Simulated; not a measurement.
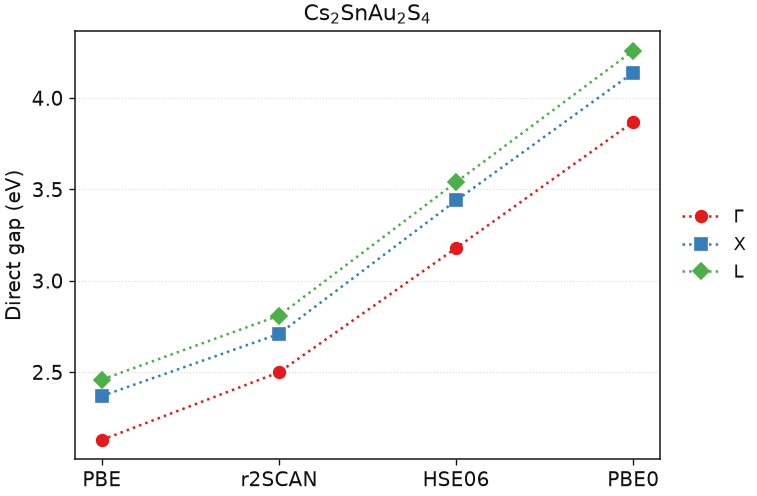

Direct gap at each named k point, by several methods on one cell of Cs2SnAu2S4, space group Fddd (No. 70), 18 atoms in the primitive cell, relaxed with r2SCAN; a = 14.50 Å, b = 12.93 Å, c = 7.88 Å, α = 84.61°, β = 62.63°, γ = 32.76°. All runs are without spin-orbit coupling and carry no moments. In reduced coordinates of the cell that was run, X is (0, 0.311, 0.311) and L is (0.5, 0.5, 0.5). The smallest gap is indirect or lies off these points.

Question: Does HSE06 open these direct gaps by one amount over PBE?

Answer: The shifts are +1.05 eV at Γ, +1.07 eV at X and +1.08 eV at L, and at points that aren't plotted +1.01 eV (T), +1.05 eV (Y), +1.13 eV (Z) and +1.10 eV (A): over the named points that both runs hold, a spread of 0.12 eV on a mean of 1.07 eV, so one shift describes them well.

Question: How do the methods rank at Γ?

Answer: From low to high: PBE 2.13, r2SCAN 2.50, HSE06 3.18, PBE0 3.87 eV.

```csv
method,program,Γ (eV),X (eV),L (eV)
PBE,unnamed code,2.13,2.37,2.46
r2SCAN,unnamed code,2.50,2.71,2.81
HSE06,unnamed code,3.18,3.44,3.54
PBE0,unnamed code,3.87,4.14,4.26
```

Settings. PBE: built-in PAW set, 6×6×6 k mesh, 420 eV cutoff, Fermi-Dirac smearing of 0.02 eV. r2SCAN: built-in PAW set, 6×6×6 k mesh, 500 eV cutoff, fixed occupations. HSE06: built-in PAW set, 4×4×4 k mesh, 420 eV cutoff, fixed occupations. PBE0: built-in PAW set, 4×4×4 k mesh, 420 eV cutoff, fixed occupations.

Spin-orbit coupling is left out, which matters for Au and Sn. The cell comes from a database of computed structures, and whether it is the stable form of this composition wasn't checked. r2SCAN, HSE06 and PBE0: the PAW data sets were made with another functional. LDA, GGA and most meta-GGA functionals understate gaps. Over all k points computed the smallest gap is 2.07 eV in PBE, 2.41 eV in r2SCAN, 3.08 eV in HSE06 and 3.77 eV in PBE0. In reduced coordinates of the cell that was run, T is (1, 0.5, 0.5), Y is (0.5, 0, 0.5), Z is (0.5, 0.5, 0) and A is (0.5, 0.78, 0.28).

Wall-clock times with 18 atoms in the input: PBE band structure, 8 s; r2SCAN single point, 9.8 s; HSE06 single point, 5.3 min; PBE0 single point, 6.4 min. They ran on one NVIDIA H100 GPU, with 4 threads of AMD EPYC 7R13 (Zen 3). The times give a sense of scale, and aren't a controlled comparison. The hosts were shared, so the times are rough. The program was a development build.
